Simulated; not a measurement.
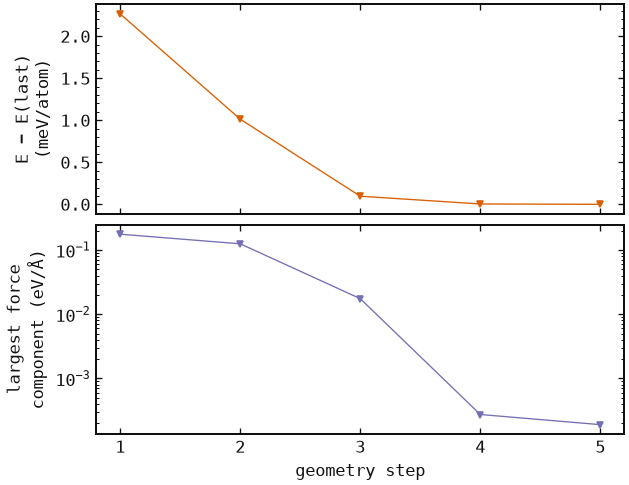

History of a geometry optimisation. ZrO$_{2}$ (P4_2/nmc, 6 atoms in the cell; volume × 0.97, shape and atoms relaxed); DFT PBE, scalar-relativistic, plane waves, PAW; cutoff 420 eV, 6×6×6 k-mesh, Gaussian smearing of 0.02 eV. The volume is held, while cell shape and atoms may move. A closing SCF on a freshly chosen basis isn't drawn.

The optimisation met its thresholds at geometry 5, counting the start as the first. The energy fell by about 2.3 meV/atom from the first step to the last. The largest force component goes from about 0.18 eV/Å at the start to 1.9 × 10⁻⁴ eV/Å at the end.

A run of the PBE fixed-volume relaxation behind this (6 atoms in its input) took 23 s on one thread of Arm Neoverse V2. The host was shared with other jobs. The program was a development build.
